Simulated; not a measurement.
# AlNi: a changed input and its effect

System: AlNi (2 atoms in the cell).
Method of run 1: DFT PBE, scalar-relativistic, plane waves, PAW, no spin polarisation.

The structure derives from an entry of the Crystallography Open Database. Text and figures count atoms from 1; the logs count them from 0 in places.

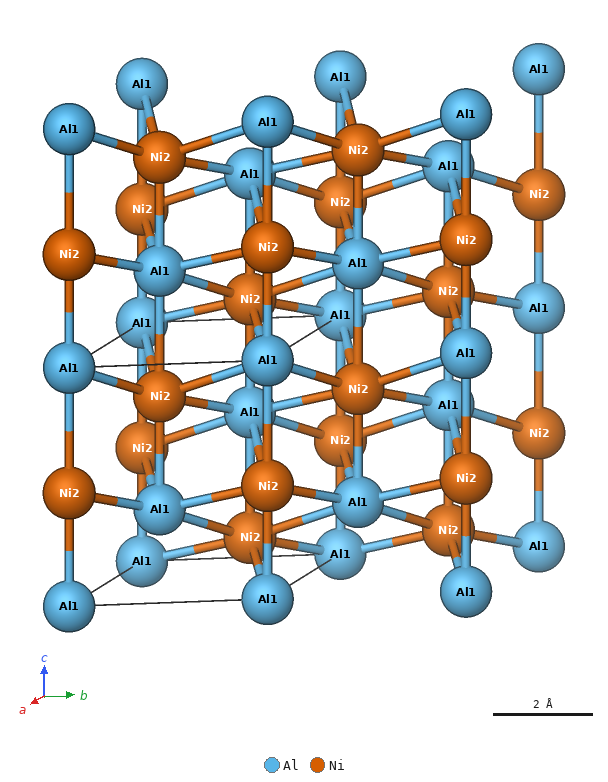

The structure (ball-and-stick view of the cell 3 times as large as that of the calculation, set on its symmetry axes, repeated 1 × 2 × 2, seen slightly off an axis; atoms are numbered from 1 in the order of the input).

**The input, run 1**
```yaml
crystal:
  lattice:
    - [2.8930835326, 0.0, 0.0]
    - [0.0, 2.8930835326, 0.0]
    - [0.0, 0.0, 2.8930835326]
  atoms:
    - { symbol: Al, position: [0.0, 0.0, 0.0] }
    - { symbol: Ni, position: [0.4750547183, 0.4750547183, 0.4750547183] }
basis:
  ecutwfc: 420
kpoints:
  mp_grid: { grid: [20, 20, 20] }
hamiltonian:
  xc: pbe
scf:
  occupations: { method: gaussian, width: 0.15 }
output:
  forces: true
  stress: true
  eigenvalues: true
```

Launched with:
```bash
dft run input.yaml --threads 1 --pin off --max-ram 2560MiB --backend cpu --events-out ev --progress --plain --runs-dir out
```

Hardware: 1 thread of AMD EPYC (Zen 5), 32 GiB of memory available, shared host.

**Output, shortened to warnings, some set-up lines, iterations and results (run 1)**
```
Basis set: ecut = 420 eV, 461 PW (Γ), exchange–correlation on 40×40×40 points (8 copies of the dense FFT grid, shifted against one another)
Symmetry: 6 space group operations
k-points: 781 of 8000 (time reversal used)
Initial density: superposition of atomic densities (neutral atoms: chi_scale 0, normalization atom), corrected by the library's trained network
[...]
SCF iter   1: F=—  HF=-6378.489684 eV  |F-HF|=—  |Δ(HF+E_count)|=         —  Δρ=1.51e-3  dr2=2.88e-4  ethr=1.77e-3  ⟨swp⟩=4.4  Hψ=52531  notcnv=0
SCF iter   2: F=—  HF=-6378.489760 eV  |F-HF|=—  |Δ(HF+E_count)|=   7.64e-5  Δρ=8.87e-4  dr2=1.23e-4  ethr=1.37e-6  ⟨swp⟩=2.0  Hψ=25818  notcnv=0
SCF iter   3: F=—  HF=-6378.489782 eV  |F-HF|=—  |Δ(HF+E_count)|=   2.13e-5  Δρ=5.49e-5  dr2=2.54e-7  ethr=5.85e-7  ⟨swp⟩=1.3  Hψ=12821  notcnv=0
SCF iter   4: F=—  HF=-6378.489856 eV  |F-HF|=—  |Δ(HF+E_count)|=   7.48e-5  Δρ=1.75e-5  dr2=4.48e-8  ethr=1.21e-9  ⟨swp⟩=2.0  Hψ=19393  notcnv=0
SCF iter   5: F=-6378.489856 eV  HF=-6378.489856 eV  |F-HF|=1.05e-8  |Δ(HF+E_count)|=   6.69e-9  Δρ=9.15e-6  dr2=1.13e-8  ethr=2.13e-10  ⟨swp⟩=2.6  Hψ=18639  notcnv=0
SCF iter   6: F=-6378.489856 eV  HF=-6378.489856 eV  |F-HF|=2.25e-9  |Δ(HF+E_count)|=   1.12e-9  Δρ=4.42e-6  dr2=2.51e-9  ethr=5.38e-11  ⟨swp⟩=2.8  Hψ=37356  notcnv=0
SCF 1 converged in 6 iterations: F = -6378.489856 eV  dr2 = 2.51e-9
SCF converged after 6 iterations
Free energy (F): -6378.489856 eV
Harris-Foulkes:  -6378.489856 eV  (|F-HF|=2.25e-9)
Internal energy: -6378.479765 eV  (E = F + TS)
E sigma→0 (E₀):  -6378.484811 eV
Entropy (-TS):   -0.010091 eV (-5.045 meV/atom)
Fermi energy:    13.763016 eV
--- Per-component energies (eV) ---
  E_band       = -340.186994
  E_kinetic    = 310.740896
  E_local      = -4466.253923  (includes V_loc(G=0)·N_el)
  E_nonlocal   = 647.841532
  E_hartree    = 1921.547400
  E_xc         = -126.114159
  E_vxc        = -140.409156  (∫ρ·V_xc dr)
  E_paw        = -2100.448284  (= ΣΔE_a)
  E_vpaw       = -535.198072  (= ΣTr[D̂ρ^β])
  E_aug_tail   = 0.000487  (compensation charges beyond the density's cutoff)
  E_ewald      = -2565.793715
  E_smearing   = -0.010091  (= −TS)
  E_closure    = -0.000000  (closes the sum)
  Σ components = -6378.489856   (vs F -6378.489856, Δ=0.00e0)
--- Forces (eV/Å), atoms counted from 1 ---
  atom   1  Al    -0.42357216    -0.42357216    -0.42357216
  atom   2  Ni     0.42358152     0.42358152     0.42358152
  max |Σ_I F_I| component: 9.36e-6 eV/Å
--- Stress (GPa, compression-positive) ---
        1.015543       0.732817       0.732817
        0.732817       1.015543       0.732817
        0.732817       0.732817       1.015543
  P = ⅓ Tr σ = 1.0155 GPa (10.155 kbar)
```

The input of run 2 differs as follows (lines with − go, lines with + come):
```diff
-    - { symbol: Ni, position: [0.4750547183, 0.4750547183, 0.4750547183] }
+    - { symbol: Ni, position: [0.4625820775, 0.4625820775, 0.4625820775] }
+  initial_density: { chi_scale: 0.1 }
```

Predict how the results change.

With the same functional and potentials, run 2 lies 29.3 meV per atom higher. The pressure goes from 1.02 to 2.29 GPa. The largest force goes from 0.734 to 1.149 eV/Å. The SCF takes 8 iterations against 6. The two runs start from different initial densities, which also moves the count.

**Output, shortened to warnings, some set-up lines, iterations and results (run 2)**
```
Basis set: ecut = 420 eV, 461 PW (Γ), exchange–correlation on 40×40×40 points (8 copies of the dense FFT grid, shifted against one another)
Symmetry: 6 space group operations
k-points: 781 of 8000 (time reversal used)
Initial density: superposition of atomic densities (chi_scale 0.1, normalization cell, long waves kept (reshape's long-wave potential 0.00 eV rms))
[...]
SCF iter   1: F=—  HF=-6378.849252 eV  |F-HF|=—  |Δ(HF+E_count)|=         —  Δρ=1.08e-1  dr2=2.43e0  ethr=3.10e-3  ⟨swp⟩=4.0  Hψ=52078  notcnv=0
SCF iter   2: F=—  HF=-6378.685851 eV  |F-HF|=—  |Δ(HF+E_count)|=   1.63e-1  Δρ=7.47e-2  dr2=1.31e0  ethr=3.10e-3  ⟨swp⟩=2.0  Hψ=21170  notcnv=0  defer=249
SCF iter   3: F=—  HF=-6378.450628 eV  |F-HF|=—  |Δ(HF+E_count)|=   2.35e-1  Δρ=2.58e-2  dr2=1.33e-1  ethr=3.10e-3  ⟨swp⟩=2.1  Hψ=15356  notcnv=0  defer=249
SCF iter   4: F=—  HF=-6378.429933 eV  |F-HF|=—  |Δ(HF+E_count)|=   2.07e-2  Δρ=5.26e-3  dr2=3.24e-3  ethr=6.31e-4  ⟨swp⟩=2.0  Hψ=21003  notcnv=0  defer=244
SCF iter   5: F=—  HF=-6378.431293 eV  |F-HF|=—  |Δ(HF+E_count)|=   1.36e-3  Δρ=1.49e-3  dr2=4.39e-4  ethr=1.54e-5  ⟨swp⟩=2.2  Hψ=15354  notcnv=0  defer=244
SCF iter   6: F=—  HF=-6378.431216 eV  |F-HF|=—  |Δ(HF+E_count)|=   7.68e-5  Δρ=4.69e-4  dr2=4.10e-5  ethr=2.09e-6  ⟨swp⟩=2.0  Hψ=16077  notcnv=0  defer=244
SCF iter   7: F=—  HF=-6378.431276 eV  |F-HF|=—  |Δ(HF+E_count)|=   6.00e-5  Δρ=7.22e-5  dr2=1.01e-6  ethr=1.95e-7  ⟨swp⟩=1.0  Hψ=11556  notcnv=0  defer=244
SCF iter   8: F=-6378.431276 eV  HF=-6378.431276 eV  |F-HF|=3.47e-10  |Δ(HF+E_count)|=   1.31e-7  Δρ=3.26e-6  dr2=1.60e-9  ethr=4.76e-10  ⟨swp⟩=6.2  Hψ=54625  notcnv=0
SCF 1 converged in 8 iterations: F = -6378.431276 eV  dr2 = 1.60e-9
SCF converged after 8 iterations
Free energy (F): -6378.431276 eV
Harris-Foulkes:  -6378.431276 eV  (|F-HF|=3.47e-10)
Internal energy: -6378.421270 eV  (E = F + TS)
E sigma→0 (E₀):  -6378.426273 eV
Entropy (-TS):   -0.010006 eV (-5.003 meV/atom)
Fermi energy:    13.756148 eV
--- Per-component energies (eV) ---
  E_band       = -340.457030
  E_kinetic    = 310.951345
  E_local      = -4468.777979  (includes V_loc(G=0)·N_el)
  E_nonlocal   = 647.957006
  E_hartree    = 1922.599138
  E_xc         = -126.165660
  E_vxc        = -140.473364  (∫ρ·V_xc dr)
  E_paw        = -2100.521380  (= ΣΔE_a)
  E_vpaw       = -535.309999  (= ΣTr[D̂ρ^β])
  E_aug_tail   = 0.000488  (compensation charges beyond the density's cutoff)
  E_ewald      = -2564.464228
  E_smearing   = -0.010006  (= −TS)
  E_closure    = 0.000000  (closes the sum)
  Σ components = -6378.431276   (vs F -6378.431276, Δ=0.00e0)
--- Forces (eV/Å), atoms counted from 1 ---
  atom   1  Al    -0.66352186    -0.66352186    -0.66352186
  atom   2  Ni     0.66351963     0.66351963     0.66351963
  max |Σ_I F_I| component: 2.23e-6 eV/Å
--- Stress (GPa, compression-positive) ---
        2.286275       1.674837       1.674837
        1.674837       2.286275       1.674837
        1.674837       1.674837       2.286275
  P = ⅓ Tr σ = 2.2863 GPa (22.863 kbar)
```

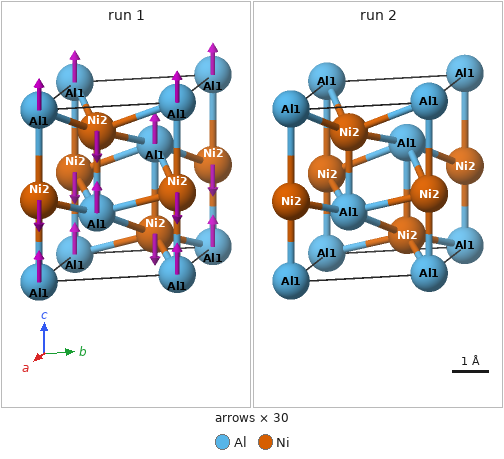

The two input geometries at one scale (ball-and-stick view of the cell 3 times as large as that of the calculation, set on its symmetry axes, seen slightly off an axis). The pink arrows on the first give the shifts of the atoms relative to the cell, magnified 30 times. The largest moves, 0.031 Å, are those of Al1 and Ni2. By element the largest moves are Al 0.031 Å, Ni 0.031 Å. The lattice vectors keep their values. Among the contacts that change: Al1–Ni2 2.380 → 2.318 Å.

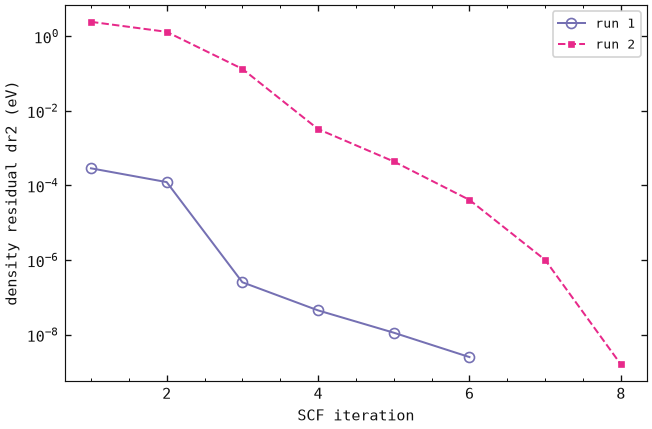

Convergence of the two runs: density residual dr2 against the SCF iteration. Run 1 takes 6 iterations in all, and run 2 takes 8.

**The two runs side by side**

| quantity | run 1 | run 2 |
| --- | --- | --- |
| outcome | converged | converged |
| free energy per atom (eV) | −3189.2449 | −3189.2156 |
| energy per atom, smearing taken to zero (eV) | −3189.2424 | −3189.2131 |
| gap on the mesh (eV) | 0.00 | 0.00 |
| pressure (GPa) | 1.02 | 2.29 |
| largest force (eV/Å) | 0.734 | 1.149 |
| SCF iterations | 6 | 8 |
| irreducible k-points | 781 | 781 |
| plane waves at Γ | 461 | 461 |
| wall time (shared host) | 6.6 s | 7.2 s |

For both runs: The run has no spin polarisation, so a magnetic state may lie lower.
